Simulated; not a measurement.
Cell and atoms:

```
V
1.0
     2.98510    0.00000    0.00000
     0.00000    2.98510    0.00000
     0.00000    0.00000    2.98510
V
2
Direct
  0.00000 0.00000 0.00000
  0.50000 0.50000 0.50000
```

Q: What crystal do these data define?

A: The element is vanadium. The atoms follow space group Im-3m (No. 229); the Bravais lattice is body-centred cubic. The prototype is body-centred cubic (W type). The cell holds two atoms. The V atoms are each bonded to eight V in a cubic arrangement at 2.59 Å. Not all metal-metal contacts are counted. The bonds build a three-dimensional framework.

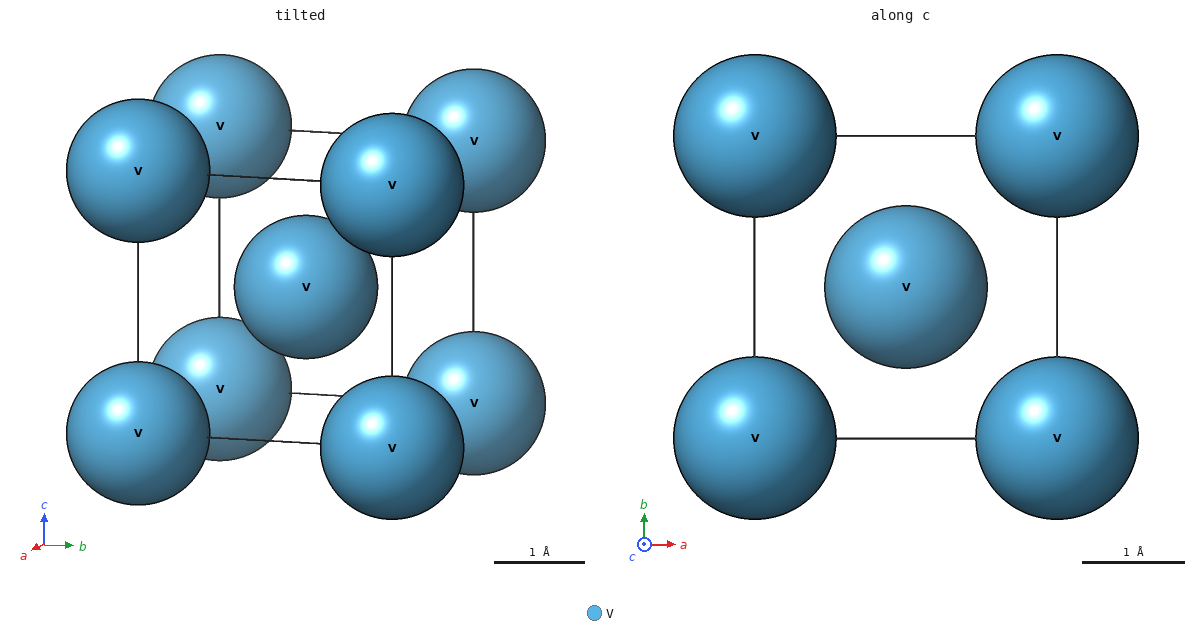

We look at a spheres-only model of the crystal slightly off an axis and along the c axis. The conventional unit cell is outlined; an atom on or near a face, edge or corner is repeated at each equivalent position. Colours: vanadium blue.

The structure was taken from a measured structure from the Crystallography Open Database. The cell was then strained or its atoms displaced on purpose. It was run through an electronic-structure code as a DFT input.

The run behind this took 5.4 s of wall time on one thread of AMD EPYC 9R45 (Zen 5), with a peak memory of 0.52 GiB. Command: `dft run input.yaml --threads 1 --pin off --max-ram 3072MiB --backend cpu --events-out ev --progress --plain --runs-dir out`. The host was shared with other jobs. The program was a development build.
